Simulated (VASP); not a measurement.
GaP, space group P6_3mc (No. 186), a = 3.881 Å, b = 3.881 Å, c = 6.396 Å, α = 90.00°, β = 90.00°, γ = 120.00°

| site | Wyckoff | x | y | z |
| --- | --- | --- | --- | --- |
| Ga | 2b | 0.3333 | 0.6667 | 0.0001 |
| P | 2b | 0.3333 | 0.6667 | 0.3739 |

Source: coordinates from a relaxation with VASP Kohn-Sham DFT of a periodic cell, PBE, VASP PAW PBE potentials, recommended in VASP.

Describe the coordination of Ga.

GaP4: an essentially ideal tetrahedron (coordination number 4, S = 0.00; next best see-saw, S = 9.7). Bonds: 3 × Ga–P 2.38 Å and 1 × Ga–P 2.39 Å. The next neighbour, not counted, lies at 3.88 Å.

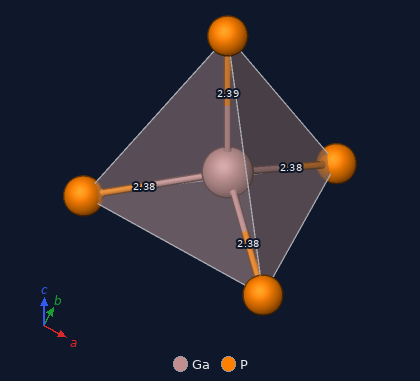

The polyhedron about Ga. Continuous shape measures are computed against ideal polyhedra (0 is ideal; above about 3 the distortion is strong).

Time and hardware: the PBE cell relaxation behind this (4 atoms in its input) took 3.1 min of wall time on one MPI rank of Intel Xeon Platinum 8375C (Ice Lake). The command was `mpirun -np 1 vasp_std > vasp.out`. The host was shared with other jobs, which can slow a run.
